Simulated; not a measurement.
**Si₈C₉O: one change and its effect**

System: Si₈C₉O (slab, 18 atoms in the cell).
Method of run 1: DFT PBE, scalar-relativistic, plane waves, PAW, PAW set soft_1, no spin polarisation.

The structure derives from an entry of the Crystallography Open Database. Text and figures count atoms from 1; the logs count them from 0 in places.

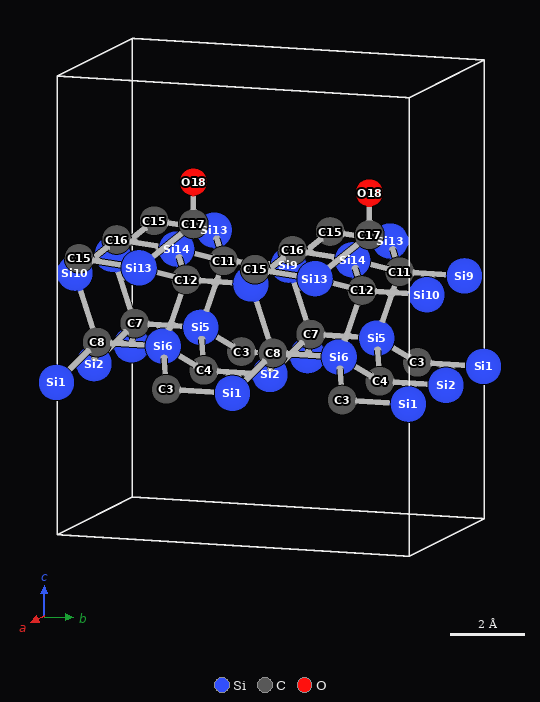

Figure 1. The structure as given in the input (ball-and-stick view of the 1 × 2 repeat of the cell, with the vacuum cut short, seen slightly off an axis; atoms are numbered from 1 in the order of the input). An atom can appear more than once, as a periodic image.

## Input, run 1
```yaml
crystal:
  lattice:
    - [6.1840294415, 0.0, 0.0]
    - [0.0, 5.0738209075, 0.0]
    - [0.0, 0.0, 21.4686852809]
  atoms:
    - { symbol: Si, position: [0.0, 0.9954360492, 0.1863178834] }
    - { symbol: Si, position: [0.5, 0.9954360492, 0.1863178834] }
    - { symbol: C, position: [0.0, 0.6195639508, 0.1863178834] }
    - { symbol: C, position: [0.5, 0.6195639508, 0.1863178834] }
    - { symbol: Si, position: [0.25, 0.4954360492, 0.2278941492] }
    - { symbol: Si, position: [0.75, 0.4954360492, 0.2278941492] }
    - { symbol: C, position: [0.25, 0.1195639508, 0.2278941492] }
    - { symbol: C, position: [0.75, 0.1195639508, 0.2278941492] }
    - { symbol: Si, position: [0.25, 0.9936728878, 0.3150105301] }
    - { symbol: Si, position: [0.75, 0.9936728878, 0.3150105301] }
    - { symbol: C, position: [0.25, 0.6250368238, 0.3153399377] }
    - { symbol: C, position: [0.75, 0.6250368238, 0.3153399377] }
    - { symbol: Si, position: [0.0, 0.4650509809, 0.3404703165] }
    - { symbol: Si, position: [0.5, 0.4650509809, 0.3404703165] }
    - { symbol: C, position: [0.0, 0.1238203066, 0.3478874082] }
    - { symbol: C, position: [0.5, 0.1238203066, 0.3478874082] }
    - { symbol: C, position: [0.9166666667, 0.7379693704, 0.3967958526] }
    - { symbol: O, position: [0.9166666667, 0.7379693704, 0.4508280388] }
basis:
  ecutwfc: 420
kpoints:
  mp_grid: { grid: [5, 5, 1] }
hamiltonian:
  xc: pbe
  pseudopotentials: { kind: paw, paw: { folder: soft_1 } }
scf:
  occupations: { method: gaussian, width: 0.05 }
output:
  forces: true
  eigenvalues: true
efield:
  axis: 3
  dipole_correction: true
  ramp_width: 0.04
```

Command:
```bash
dft run input.yaml --threads 1 --pin off --max-ram 3072MiB --backend cpu --events-out ev --progress --plain --runs-dir out
```

Hardware: 1 thread of Intel Xeon (Sapphire Rapids), 32 GiB of memory available, shared host.

## Output, shortened to warnings, some set-up lines, iterations and results (run 1)
```
Basis set: ecut = 420 eV, 13239 PW (Γ), exchange–correlation on 90×72×288 points (8 copies of the dense FFT grid, shifted against one another)
Symmetry: 1 space group operations
k-points: 13 of 25 (time reversal used)
Initial density: superposition of atomic densities (neutral atoms: chi_scale 0, normalization atom)
[...]
SCF iter   1: F=—  HF=-7920.754381 eV  |F-HF|=—  |Δ(HF+E_count)|=         —  Δρ=8.13e-2  dr2=6.51e1  ethr=3.10e-3  p=-0.000 e·Å  D=-5.91e-8 V/Å  ΔV_dip=0.00 eV  …
SCF iter   2: F=—  HF=-7904.144024 eV  |F-HF|=—  |Δ(HF+E_count)|=    1.66e1  Δρ=3.36e-2  dr2=1.05e1  ethr=3.10e-3  p=-0.221 e·Å  D=-5.92e-2 V/Å  ΔV_dip=1.27 eV  …
SCF iter   3: F=—  HF=-7902.994769 eV  |F-HF|=—  |Δ(HF+E_count)|=    1.15e0  Δρ=1.55e-2  dr2=3.72e0  ethr=3.10e-3  p=0.178 e·Å  D=4.79e-2 V/Å  ΔV_dip=-1.03 eV  …
SCF iter   4: F=—  HF=-7902.547869 eV  |F-HF|=—  |Δ(HF+E_count)|=   4.47e-1  Δρ=9.39e-3  dr2=1.16e0  ethr=3.10e-3  p=-0.142 e·Å  D=-3.81e-2 V/Å  ΔV_dip=0.82 eV  …
SCF iter   5: F=—  HF=-7902.421950 eV  |F-HF|=—  |Δ(HF+E_count)|=   1.26e-1  Δρ=5.60e-3  dr2=3.11e-1  ethr=1.57e-3  p=0.007 e·Å  D=1.77e-3 V/Å  ΔV_dip=-0.04 eV  …
[... 5 lines ...]
SCF iter  11: F=—  HF=-7902.386255 eV  |F-HF|=—  |Δ(HF+E_count)|=   1.19e-5  Δρ=1.90e-5  dr2=2.37e-6  ethr=2.03e-8  p=-0.036 e·Å  D=-9.74e-3 V/Å  ΔV_dip=0.21 eV  …
SCF iter  12: F=—  HF=-7902.386256 eV  |F-HF|=—  |Δ(HF+E_count)|=   1.11e-6  Δρ=8.12e-6  dr2=5.12e-7  ethr=3.20e-9  p=-0.036 e·Å  D=-9.72e-3 V/Å  ΔV_dip=0.21 eV  …
SCF iter  13: F=—  HF=-7902.386257 eV  |F-HF|=—  |Δ(HF+E_count)|=   2.72e-7  Δρ=4.18e-6  dr2=1.80e-7  ethr=6.93e-10  p=-0.036 e·Å  D=-9.72e-3 V/Å  ΔV_dip=0.21 eV  …
SCF iter  14: F=-7902.386257 eV  HF=-7902.386257 eV  |F-HF|=1.03e-7  |Δ(HF+E_count)|=   3.14e-8  Δρ=2.16e-6  dr2=9.55e-8  ethr=1.35e-10  p=-0.036 e·Å  D=-9.74e-3 V/Å  …
SCF 1 converged in 14 iterations: F = -7902.386257 eV  dr2 = 9.55e-8
SCF converged after 14 iterations
Free energy (F): -7902.386257 eV
Harris-Foulkes:  -7902.386257 eV  (|F-HF|=1.03e-7)
Internal energy: -7902.386257 eV  (E = F + TS)
E sigma→0 (E₀):  -7902.386257 eV
Fermi energy:    -0.920315 eV
Dipole field:    D = -0.009617 V/Å  (p = -0.035802 e·Å, saw-weighted, corrected)
Work function:   Φ+ = 5.1242 eV   Φ− = 4.9178 eV
Levels:          The Fermi level and band energies are counted from a zero that moves with the ramp; work functions are not
--- Per-component energies (eV) ---
  E_band       = -581.671977
  E_kinetic    = 1292.395648
  E_local      = -30292.201710  (includes V_loc(G=0)·N_el)
  E_nonlocal   = 443.244668
  E_hartree    = 14549.514854
  E_xc         = -950.259205
  E_vxc        = -999.934330  (∫ρ·V_xc dr)
  E_paw        = -5153.646194  (= ΣΔE_a)
  E_vpaw       = -123.773569  (= ΣTr[D̂ρ^β])
  E_aug_tail   = 0.001206  (compensation charges beyond the density's cutoff)
  E_efield     = 0.000172  (sawtooth field / dipole correction)
  E_vefield    = -0.434315  (∫n·V_field dr)
  E_ewald      = 12208.564304
  E_smearing   = -0.000000  (= −TS)
  E_closure    = -0.000000  (closes the sum)
  Σ components = -7902.386257   (vs F -7902.386257, Δ=0.00e0)
--- Forces (eV/Å), atoms counted from 1 ---
  atom   1  Si     0.02093809    -2.19733642     2.19561175
  atom   2  Si    -0.02079659    -2.19782467     1.83939617
  atom   3  C     -0.04959207     1.20464726     1.49081505
  atom   4  C      0.03094355     1.28249422     1.33966282
  atom   5  Si     0.19420223     0.88076871    -2.58692935
  atom   6  Si    -0.43293483     0.95794873    -2.84170394
  atom   7  C     -0.11448989     0.20140830    -0.83312965
  atom   8  C      0.05156863     0.06878486    -0.90295417
  atom   9  Si     0.28508959    -0.14796546    -0.58169059
  atom  10  Si    -0.43927085     0.37445247    -1.10725191
  atom  11  C      0.30622823    -0.32176805    -0.75246105
  atom  12  C     -1.78356925    -0.76834045    -2.27773491
  atom  13  Si     0.14451524     1.59632019     0.81661458
  atom  14  Si    -0.08643151     0.13241934    -0.27009506
  atom  15  C     -0.22540902    -1.33671002     0.26282359
  atom  16  C      0.06992122    -0.12520064     0.09202743
  atom  17  C      3.44272381    -0.25452400     2.89589301
  atom  18  O     -1.39365697     0.65052889     1.22070223
  max |Σ_I F_I| component: 4.04e-4 eV/Å
```

Run 2 used a changed input.

## The two runs side by side

| quantity | run 1 | run 2 |
| --- | --- | --- |
| outcome | converged | converged |
| free energy per atom (eV) | −439.0215 | −438.9364 |
| gap on the mesh (eV) | 0.65 | 0.30 |
| work function (eV) | 5.12 | 4.23 |
| largest force (eV/Å) | 4.506 | 5.169 |
| SCF iterations | 14 | 11 |
| irreducible k-points | 13 | 13 |
| plane waves at Γ | 13239 | 13239 |
| wall time (shared host) | 60 s | 63 s |

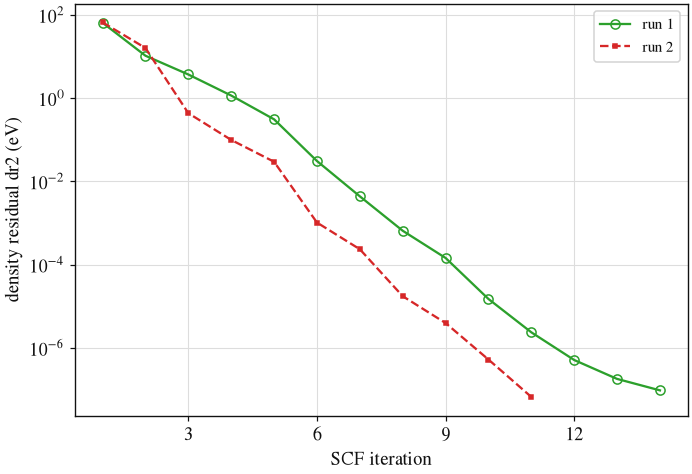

Figure 2. Convergence of the two runs: density residual dr2 against the SCF iteration. Run 1 takes 14 iterations in all, and run 2 takes 11.

Which change of the input explains these differences?

The change (lines with − go, lines with + come):
```diff
-    - { symbol: O, position: [0.9166666667, 0.7379693704, 0.4508280388] }
+    - { symbol: O, position: [0.9166666667, 0.935964035, 0.4238119457] }
```

With the same functional and potentials, run 2 lies 85.0 meV per atom higher. The gap on the mesh goes from 0.65 to 0.30 eV. The largest force goes from 4.506 to 5.169 eV/Å. The work function goes from 5.12 to 4.23 eV. The SCF takes 11 iterations against 14.

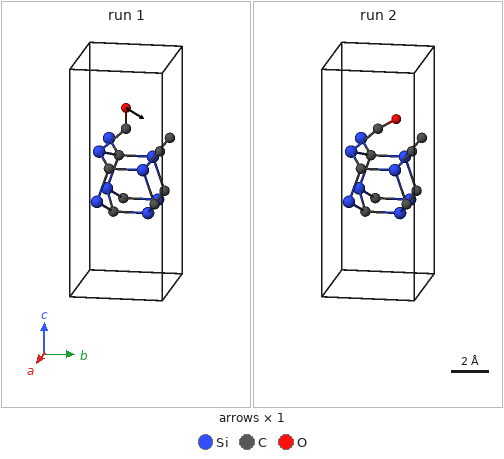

Figure 3. The two input geometries at one scale (ball-and-stick view of the cell of the calculation, with the vacuum cut short (origin shifted), seen slightly off an axis). The black arrows on the first give the shifts of the atoms relative to the cell, at true length. The atom that moves furthest is the O atom (1.16 Å). Si and C stay in place. The lattice vectors keep their values.

## Output, shortened to warnings, some set-up lines, iterations and results (run 2)
```
Basis set: ecut = 420 eV, 13239 PW (Γ), exchange–correlation on 90×72×288 points (8 copies of the dense FFT grid, shifted against one another)
Symmetry: 1 space group operations
k-points: 13 of 25 (time reversal used)
Initial density: superposition of atomic densities (neutral atoms: chi_scale 0, normalization atom)
[...]
SCF iter   1: F=—  HF=-7919.399468 eV  |F-HF|=—  |Δ(HF+E_count)|=         —  Δρ=8.18e-2  dr2=6.65e1  ethr=3.10e-3  p=-0.000 e·Å  D=-4.89e-8 V/Å  ΔV_dip=0.00 eV  …
SCF iter   2: F=—  HF=-7903.028064 eV  |F-HF|=—  |Δ(HF+E_count)|=    1.64e1  Δρ=3.59e-2  dr2=1.61e1  ethr=3.10e-3  p=-0.131 e·Å  D=-3.53e-2 V/Å  ΔV_dip=0.76 eV  …
SCF iter   3: F=—  HF=-7900.904088 eV  |F-HF|=—  |Δ(HF+E_count)|=    2.12e0  Δρ=8.45e-3  dr2=4.37e-1  ethr=3.10e-3  p=0.094 e·Å  D=2.53e-2 V/Å  ΔV_dip=-0.54 eV  …
SCF iter   4: F=—  HF=-7900.868358 eV  |F-HF|=—  |Δ(HF+E_count)|=   3.57e-2  Δρ=2.75e-3  dr2=9.96e-2  ethr=5.90e-4  p=0.092 e·Å  D=2.46e-2 V/Å  ΔV_dip=-0.53 eV  …
SCF iter   5: F=—  HF=-7900.859739 eV  |F-HF|=—  |Δ(HF+E_count)|=   8.62e-3  Δρ=1.31e-3  dr2=2.97e-2  ethr=1.35e-4  p=0.085 e·Å  D=2.28e-2 V/Å  ΔV_dip=-0.49 eV  …
SCF iter   6: F=—  HF=-7900.855433 eV  |F-HF|=—  |Δ(HF+E_count)|=   4.31e-3  Δρ=3.65e-4  dr2=1.03e-3  ethr=4.02e-5  p=0.089 e·Å  D=2.40e-2 V/Å  ΔV_dip=-0.51 eV  …
SCF iter   7: F=—  HF=-7900.855729 eV  |F-HF|=—  |Δ(HF+E_count)|=   2.95e-4  Δρ=1.54e-4  dr2=2.35e-4  ethr=1.39e-6  p=0.088 e·Å  D=2.37e-2 V/Å  ΔV_dip=-0.51 eV  …
SCF iter   8: F=—  HF=-7900.855773 eV  |F-HF|=—  |Δ(HF+E_count)|=   4.45e-5  Δρ=4.19e-5  dr2=1.75e-5  ethr=3.18e-7  p=0.088 e·Å  D=2.37e-2 V/Å  ΔV_dip=-0.51 eV  …
SCF iter   9: F=—  HF=-7900.855776 eV  |F-HF|=—  |Δ(HF+E_count)|=   3.20e-6  Δρ=1.83e-5  dr2=3.96e-6  ethr=2.37e-8  p=0.088 e·Å  D=2.37e-2 V/Å  ΔV_dip=-0.51 eV  …
SCF iter  10: F=—  HF=-7900.855777 eV  |F-HF|=—  |Δ(HF+E_count)|=   6.74e-7  Δρ=7.74e-6  dr2=5.26e-7  ethr=5.35e-9  p=0.088 e·Å  D=2.37e-2 V/Å  ΔV_dip=-0.51 eV  …
SCF iter  11: F=-7900.855778 eV  HF=-7900.855778 eV  |F-HF|=1.73e-7  |Δ(HF+E_count)|=   4.83e-7  Δρ=2.61e-6  dr2=6.63e-8  ethr=1.35e-10  p=0.088 e·Å  D=2.37e-2 V/Å  …
SCF 1 converged in 11 iterations: F = -7900.855778 eV  dr2 = 6.63e-8
SCF converged after 11 iterations
Free energy (F): -7900.855778 eV
Harris-Foulkes:  -7900.855778 eV  (|F-HF|=1.73e-7)
Internal energy: -7900.855777 eV  (E = F + TS)
E sigma→0 (E₀):  -7900.855777 eV
Entropy (-TS):   -0.000001 eV (-0.000 meV/atom)
Fermi energy:    -0.457856 eV
Dipole field:    D = 0.023679 V/Å  (p = 0.088148 e·Å, saw-weighted, corrected)
Work function:   Φ+ = 4.2285 eV   Φ− = 4.7369 eV
Levels:          The Fermi level and band energies are counted from a zero that moves with the ramp; work functions are not
--- Per-component energies (eV) ---
  E_band       = -571.593306
  E_kinetic    = 1296.121105
  E_local      = -31183.702248  (includes V_loc(G=0)·N_el)
  E_nonlocal   = 443.561461
  E_hartree    = 14998.420319
  E_xc         = -951.342429
  E_vxc        = -1001.412247  (∫ρ·V_xc dr)
  E_paw        = -5153.524751  (= ΣΔE_a)
  E_vpaw       = -123.637344  (= ΣTr[D̂ρ^β])
  E_aug_tail   = 0.001195  (compensation charges beyond the density's cutoff)
  E_efield     = 0.001044  (sawtooth field / dipole correction)
  E_vefield    = 0.646525  (∫n·V_field dr)
  E_ewald      = 12649.608526
  E_smearing   = -0.000001  (= −TS)
  E_closure    = 0.000000  (closes the sum)
  Σ components = -7900.855778   (vs F -7900.855778, Δ=0.00e0)
--- Forces (eV/Å), atoms counted from 1 ---
  atom   1  Si     0.06303086    -2.17494533     2.17891042
  atom   2  Si    -0.10896125    -2.15000779     1.72656003
  atom   3  C     -0.04541882     1.19967512     1.51191574
  atom   4  C      0.03300650     1.15240023     1.51281317
  atom   5  Si     0.13335339     0.75533778    -2.54049264
  atom   6  Si    -0.20256596     0.84983811    -2.98412926
  atom   7  C     -0.10430342     0.23214039    -0.84046785
  atom   8  C      0.11799111     0.15470945    -0.67786287
  atom   9  Si     0.23102086     0.11657130    -0.54887332
  atom  10  Si    -0.77455085     0.88303210    -1.85078418
  atom  11  C      0.26313074     0.10363302    -0.41596512
  atom  12  C     -0.90995330     0.16731953    -1.24787675
  atom  13  Si     0.30236009     0.96214695     0.86390302
  atom  14  Si    -0.25762267     0.12517793    -0.03651630
  atom  15  C      0.86324242     2.08544470    -2.59807158
  atom  16  C      0.14149987    -0.00746514     0.11303657
  atom  17  C      1.17121287    -3.33307100     3.77326082
  atom  18  O     -0.91647715    -1.12191779     2.06046110
  max |Σ_I F_I| component: 1.79e-4 eV/Å
```
